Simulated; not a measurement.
System: Ta₂O₅, space group P2/m (No. 10).

The given structure:
```yaml
crystal:
  lattice:
    - [3.83938, 0.00000, -0.02739]
    - [0.00000, 3.85982, 0.00000]
    - [-1.86453, 0.00000, 6.51732]
  atoms:
    - { symbol: Ta, position: [0.64637, 0.00000, 0.79215] }
    - { symbol: Ta, position: [0.35363, 0.00000, 0.20785] }
    - { symbol: O, position: [0.65055, 0.50000, 0.79907] }
    - { symbol: O, position: [0.34945, 0.50000, 0.20093] }
    - { symbol: O, position: [0.18550, 0.00000, 0.87029] }
    - { symbol: O, position: [0.81450, 0.00000, 0.12971] }
    - { symbol: O, position: [0.50000, 0.00000, 0.50000] }
```

Displacement pattern for amplitude 1 (x, y, z for each atom, in the order of the cell):
| atom | x | y | z |
| --- | --- | --- | --- |
| Ta1 | 0.00 | 0.00 | −0.07 |
| Ta2 | 0.00 | 0.00 | 0.07 |
| O3 | 0.00 | 0.00 | 0.26 |
| O4 | 0.00 | 0.00 | −0.26 |
| O5 | 0.01 | 0.00 | 1.00 |
| O6 | −0.01 | 0.00 | −1.00 |
| O7 | 0.00 | 0.00 | 0.00 |

How it was computed, with an electronic-structure code: a normal mode of the cell frozen into a crystal at growing amplitude, by plane-wave density functional theory with PAW datasets, free energies less that of the undisturbed cell, pressure positive in compression; scalar-relativistic. Level: PBEsol, no spin polarisation.

- wave cutoff: 420 eV
- k mesh: 8×8×4
- occupations: Gaussian
- smearing width: 0.05 eV
- k shift: (0, 0, 0) (mesh steps)
- start: relaxed

Predict the energy change, force along the mode and pressure against mode amplitude. The mode amplitude takes the values −0.120, −0.090, −0.060, −0.030, 0.000, 0.030, 0.060, 0.090, 0.105, 0.120 Å.

The energy rises on both sides of the starting structure, which is therefore the lowest of these points. The energy change is 200.4 meV/cell at mode amplitude −0.120 Å and 245.9 meV/cell at 0.120 Å; the lowest computed point is at mode amplitude 0.000 Å (0.0 meV/cell), in a single well. The force along the mode falls from 3.18 eV/Å at mode amplitude −0.120 Å to −4.33 eV/Å at 0.120 Å, and changes sign near 0.000 Å. The pressure goes from 0.251 GPa at mode amplitude −0.120 Å to 1.262 GPa at 0.120 Å, not monotonically, with a low of −0.041 GPa at −0.030 Å.

```json
{"mode amplitude, largest move (Å)": "-0.120", "energy change (meV/cell)": "200.4", "force along the mode (eV/Å)": "3.18", "pressure (GPa)": "0.251"}
{"mode amplitude, largest move (Å)": "-0.090", "energy change (meV/cell)": "115.5", "force along the mode (eV/Å)": "2.47", "pressure (GPa)": "0.093"}
{"mode amplitude, largest move (Å)": "-0.060", "energy change (meV/cell)": "52.6", "force along the mode (eV/Å)": "1.71", "pressure (GPa)": "-0.009"}
{"mode amplitude, largest move (Å)": "-0.030", "energy change (meV/cell)": "13.5", "force along the mode (eV/Å)": "0.89", "pressure (GPa)": "-0.041"}
{"mode amplitude, largest move (Å)": "0.000", "energy change (meV/cell)": "0.0", "force along the mode (eV/Å)": "0.00", "pressure (GPa)": "0.007"}
{"mode amplitude, largest move (Å)": "0.030", "energy change (meV/cell)": "14.2", "force along the mode (eV/Å)": "-0.96", "pressure (GPa)": "0.148"}
{"mode amplitude, largest move (Å)": "0.060", "energy change (meV/cell)": "58.3", "force along the mode (eV/Å)": "-1.99", "pressure (GPa)": "0.396"}
{"mode amplitude, largest move (Å)": "0.090", "energy change (meV/cell)": "134.6", "force along the mode (eV/Å)": "-3.11", "pressure (GPa)": "0.763"}
{"mode amplitude, largest move (Å)": "0.105", "energy change (meV/cell)": "185.7", "force along the mode (eV/Å)": "-3.71", "pressure (GPa)": "0.995"}
{"mode amplitude, largest move (Å)": "0.120", "energy change (meV/cell)": "245.9", "force along the mode (eV/Å)": "-4.33", "pressure (GPa)": "1.262"}
```

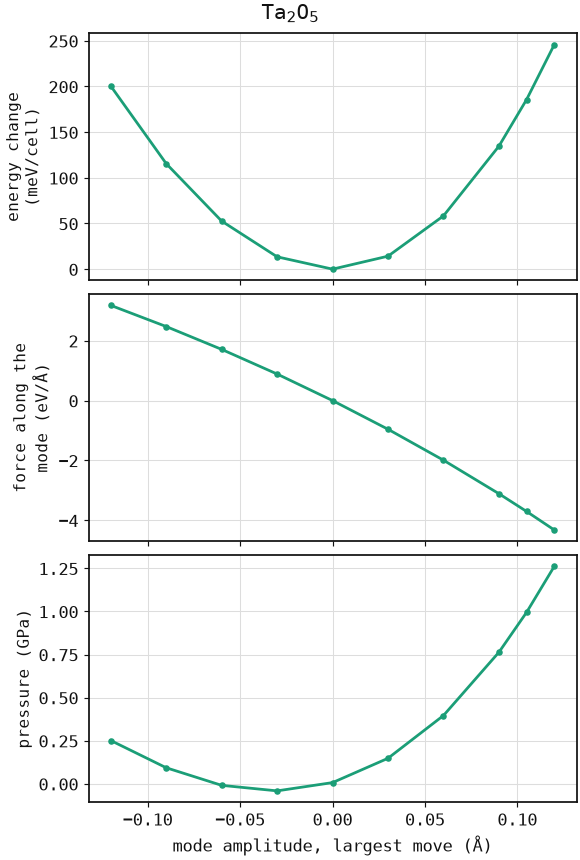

Time and hardware: 10 of the runs behind this (PBEsol single point; inputs of 7 atoms) needed 2.7 to 3.7 s of wall time each (median 2.8 s), on 2 threads of AMD EPYC 9R45 (Zen 5). Launch command: `dft run input.yaml --threads 2 --pin off --max-ram 5120MiB --backend cpu --events-out ev --progress --plain --runs-dir out`. The hosts were shared, so the times are rough. The program was a development build.
